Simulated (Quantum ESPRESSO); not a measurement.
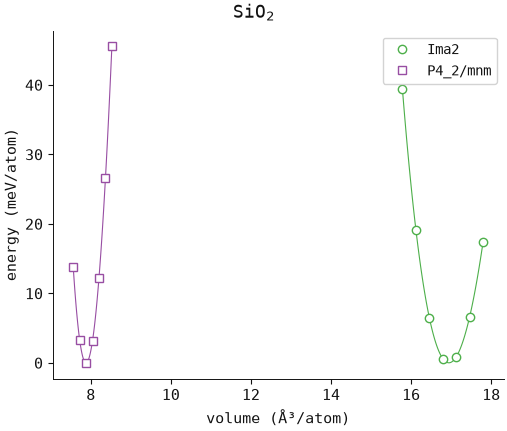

The figure shows the energy against volume, with one curve for each structure, for SiO₂. Each energy curve has its own zero, so the curves don't rank the structures.

Computed with Quantum ESPRESSO 7.5: plane-wave DFT, no spin polarisation; energies at scaled volumes of the given cell, shape and fractions fixed, counted from the fit's minimum, third-order Birch-Murnaghan fit. Level: PBEsol.

```tsv
setting	value
occupations	Fermi–Dirac
smearing width	0.05 eV
potentials	GBRV 1.5 PBEsol
wave cutoff	612.3 eV
density cutoff	4898 eV
```

Settings that differ: Ima2: k mesh 5×5×5; P4_2/mnm: k mesh 6×6×10.

> Order the curves by fitted equilibrium volume, smallest first.

P4_2/mnm 7.882, Ima2 16.944 Å³/atom.

> Order the curves by fitted bulk modulus, smallest first.

Ima2 140.8, P4_2/mnm 316.8 GPa.

Caveats: the atomic fractions, and in a volume scan the shape, are frozen while scaling, which makes layered, chain and framework solids too stiff.

Run times: of two timed runs behind this (PBEsol equation of state; inputs of 6 to 12 atoms), the shorter needed 2.4 min of wall time and the longer 19 min, on 2 MPI ranks of Arm Neoverse V1 or Arm Neoverse V2. Launch command: `OMP_NUM_THREADS=1 mpirun -n 2 pw.x -nk 2 -in pw.in > pw.out`. The hosts were shared, so the times are rough.
